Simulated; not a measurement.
System: AlGa3N4.

The calculation's input:

```
crystal:
  lattice:
    - [4.5114408776, 0.0, 0.0]
    - [0.0, 4.5114408776, 0.0]
    - [0.0, 0.0, 4.5114408776]
  atoms:
    - { symbol: Al, position: [0.0, 0.0, 0.0] }
    - { symbol: Ga, position: [0.4629165039, 0.5000000606, 0.0] }
    - { symbol: Ga, position: [0.5370834961, 0.0, 0.4999995401] }
    - { symbol: Ga, position: [0.0, 0.4999999394, 0.5000004599] }
    - { symbol: "N", position: [0.7557799203, 0.744929128, 0.2333697442] }
    - { symbol: "N", position: [0.7557796157, 0.2550706029, 0.7666302912] }
    - { symbol: "N", position: [0.2442203488, 0.766630408, 0.7449292448] }
    - { symbol: "N", position: [0.2442201152, 0.2333698611, 0.2550707198] }
basis:
  ecutwfc: 520.0
kpoints:
  mp_grid: { grid: [6, 6, 6] }
hamiltonian:
  xc: pbe
  pseudopotentials: { kind: paw, paw: { folder: soft_1 } }
scf:
  occupations: { method: gaussian, width: 0.05 }
output:
  forces: true
  stress: true
  eigenvalues: true
  write_density: true
  write_potential: true
  elf: true
  volumetric_format: npy
```

Launched as:

```sh
dft run input.yaml --threads 2 --pin off --max-ram 4096MiB --backend cpu --events-out ev --progress --plain --runs-dir out
```

Below, planes, directions and counts refer to the conventional cell (a = 4.51 Å, b = 4.51 Å, c = 4.51 Å, α = 90.00°, β = 90.00°, γ = 90.00°).

Space group P-4; a point of a scan over the structure, not its minimum; a structure from a database of computed crystals, not necessarily the ambient phase; changed on purpose from its base cell (mode 4 frozen in at -0.167 Å, normal strain along x +0.0000); not relaxed (largest force 1.4 eV/Å); PAW files of the earlier set (soft_1).

Method: DFT PBE, scalar-relativistic, plane waves, PAW.

Question: Predict the valence pseudo-density and electron localisation function between the atoms.

Answer: Al–N (1.91 Å): ρ is about 0.67 e/Å³ halfway; the ELF peaks at about 0.90 between the atoms; a polar covalent bond.
Ga–N (1.94 Å): the density is about 0.76 e/Å³ at the midpoint; the ELF peaks at about 0.85 in the valence shell of N, 0.7 Å from its nucleus, and is about 0.50 at the midpoint.
Ga–N (2.02 Å): ρ is about 0.64 e/Å³ halfway; the ELF peaks at about 0.85 in the valence shell of N, 0.7 Å from its nucleus, and is about 0.45 at the midpoint.

Question: Metal or insulator at this level of theory?

Answer: It is gapped, with a Kohn–Sham gap of 2.1 eV at the computed k-points (the band edges may lie off the mesh, which would make the gap smaller).

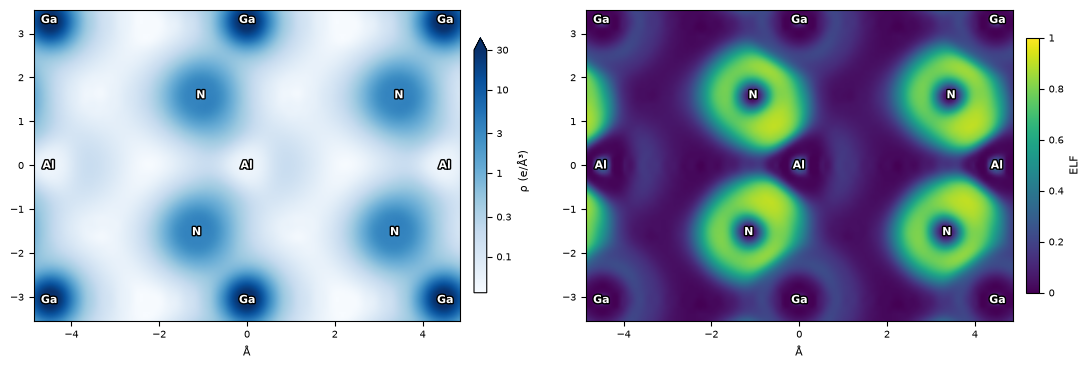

Computed valence pseudo-density and electron localisation function on the (101̄) plane of the conventional cell, in this order. 

In a PAW calculation such maps are meaningful between the atoms, not at the nuclei.

Run time: the PBE single point behind this (8 atoms in its input) took 36 s of wall time on 2 threads of Arm Neoverse N1, with a peak memory of 0.45 GiB. The host was shared, so the time is rough. The program was a development build.
